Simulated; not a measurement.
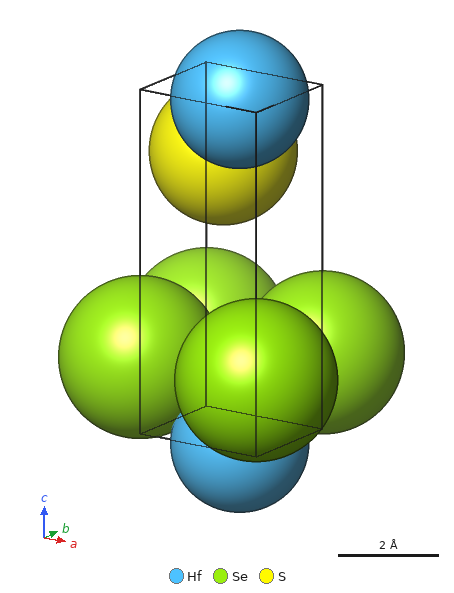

Drawn in the space-filling manner and seen slightly off an axis. Lines trace the edges of the conventional unit cell.

HfSeS, space group P3m1 (No. 156), a = 3.71 Å, b = 3.71 Å, c = 6.99 Å, α = 90.00°, β = 90.00°, γ = 120.00°.

Results below were computed with DFT PBE, scalar-relativistic, plane waves, PAW; the settings were E_cut = 420 eV, 12×12×4 k-mesh, no spin polarisation.

> Classify it as metallic or gapped, with the value.

A semiconductor at this level, with a gap of 0.78 eV on the k-mesh (the true edges may lie between mesh points, so the gap can be somewhat smaller).

Starting structure: a structure listed in the Materials Project. A relaxation with DFT PBE, scalar-relativistic, plane waves, PAW gave the geometry drawn.

The PBE cell relaxation behind this (3 atoms in its input) took 62 s of wall time on one thread of Intel Xeon Platinum 8488C (Sapphire Rapids), with a peak memory of 0.51 GiB. The host was shared, and the program was a development build.
